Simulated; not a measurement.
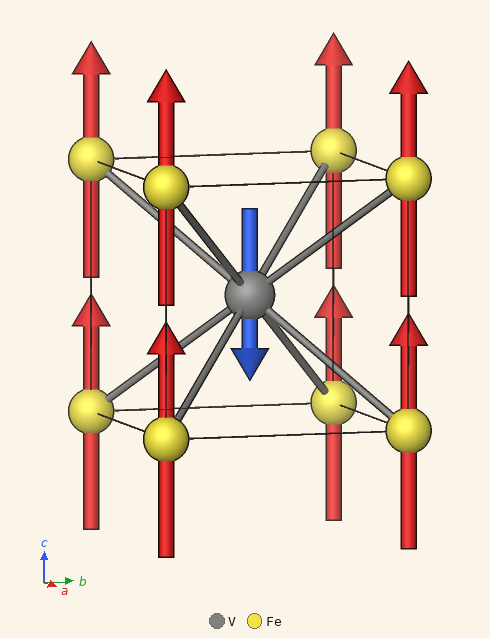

An orthographic ball-and-stick view of the structure, slightly off an axis. The wireframe shows the simulation cell. Arrows are the site magnetic moments above 0.25 μB; longer means larger, and red and blue are up and down (without spin-orbit coupling the axis itself is arbitrary).

This is the state reached for VFe. All computed values are from DFT PBEsol, scalar-relativistic, plane waves, PAW. Settings: wavefunction cutoff 420 eV, the zone sampled with 16×16×16 points, Gaussian smearing of 0.15 eV, collinear spins.

> Which kind of magnetic order is this?

Ferrimagnetic (within this cell). Site moments: 1 V −0.3 μB and 1 Fe +1.2 μB. The net spin moment of the whole cell is 0.8 μB.

The model was built from a structure as deposited in the Crystallography Open Database. Earlier steps of the study may have refined or changed the cell and positions. A calculation with the program used it as input.

At this level of theory the cell isn't at rest (stretched, at -14 GPa), so its distances can differ from those at equilibrium, the more so the softer the solid, and its magnetic state may change on relaxation.

Time and hardware: the PBEsol single point behind this (2 atoms in its input) took 13 s (wall time) on one thread (processor not recorded). The command was `dft run input.yaml --threads 1 --pin off --max-ram 1228MiB --backend cpu --events-out ev --progress --plain --runs-dir out`. The program was a development build.
